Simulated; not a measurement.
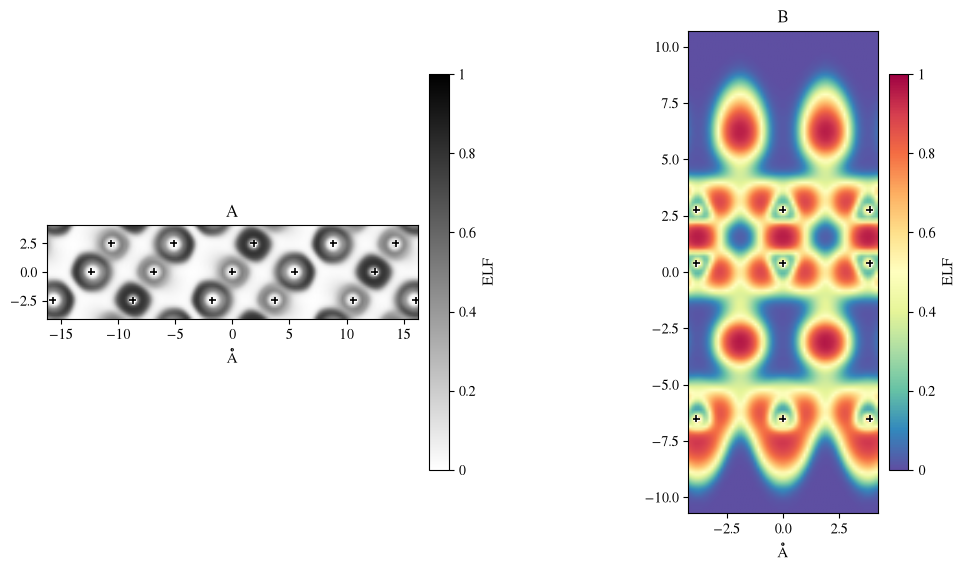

The electron localisation function of 2 systems, each on a plane through atoms (crosses mark nuclei in the plane).

Method: DFT r2SCAN, scalar-relativistic, plane waves, PAW.

System 1: Si (slab), the (100) plane of the calculation cell, a cut from vacuum to vacuum. 

System 2: Bi₂Te₂Se, the (110) plane of the conventional cell. Space group R-3m; a cell that goes back to a database of computed crystals (as listed there, or changed since), not necessarily the ambient phase.

**Match each panel to its system.**

Panel A is system 2, Bi₂Te₂Se: the plane holds Bi, Te and Se. Bi–Te (3.05 Å): the ELF peaks at about 0.70 in the valence shell of Te, 1.3 Å from its nucleus, and drops to about 0.35 between the two atoms. Panel B is system 1, Si: the plane holds Si. Si–Si (2.36 Å): the ELF peaks at about 0.95 between the atoms.

Wall-clock times: r2SCAN cell relaxation (5 atoms), 1.9 min on 4 threads of Arm Neoverse V1; r2SCAN relaxation (10 atoms), 3.5 min on one thread of Intel Xeon at 2.7 GHz. Each time covers all that its run computed. The hosts were shared with other jobs. The program was a development build.
